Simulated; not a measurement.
Input of the run:

```
crystal:
  lattice:
    - [3.9726205452, 0.0, 0.0]
    - [0.0, 4.2938224407, 0.0]
    - [0.0, 0.0, 31.8697279788]
  atoms:
    - { symbol: Sn, position: [0.75, 0.6173984959, 0.4537671992] }
    - { symbol: S, position: [0.25, 0.0190194283, 0.4659047485] }
    - { symbol: S, position: [0.75, 0.5190194283, 0.5340952515] }
    - { symbol: Sn, position: [0.25, 0.1173984959, 0.5462328008] }
  periodic: [true, true, false]
basis:
  ecutwfc: 420
kpoints:
  mp_grid: { grid: [8, 6, 1] }
  band_path:
    path:
      - [0, 0, 0]
      - [0.5, 0, 0]
      - [0.5, 0.5, 0]
      - [0, 0.5, 0]
      - [0, 0, 0]
      - [0.5, 0.5, 0]
    npoints: 8
hamiltonian:
  xc: pbe
  dispersion: d3bj
scf:
  occupations: { method: gaussian, width: 0.02 }
output:
  forces: true
  stress: true
  eigenvalues: true
  write_density: true
  write_potential: true
  elf: true
  volumetric_format: npy
relax:
  adjacent_minimum: "off"
  f_tol: 0.01
  max_steps: 40
```

Command:
```bash
dft run input.yaml --threads 2 --pin off --max-ram 5120MiB --backend cpu --events-out ev --progress --plain --runs-dir out
```

Predict the main features of the band structure. The path is Γ–X–S–Y–Γ–S.

The material is gapped. The gap along this path is 1.47 eV and indirect, from the valence-band top between Y and Γ to the conduction-band bottom between Γ and X; the smallest direct gap is 1.58 eV, at Γ. The direct gaps are 2.48 eV at Y, 2.42 eV at X and 1.58 eV at Γ.

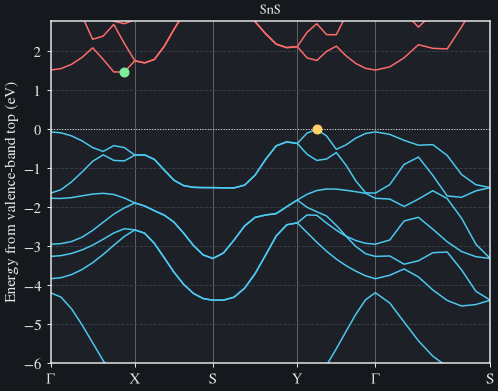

Band structure. Energies are counted from the top of the valence band.

Cost: the PBE+D3(BJ) relaxation behind this (4 atoms in its input) took 77 s on 2 threads of Arm Neoverse V1, with a peak memory of 0.78 GiB. The host was shared, so the time is rough. The program was a development build.
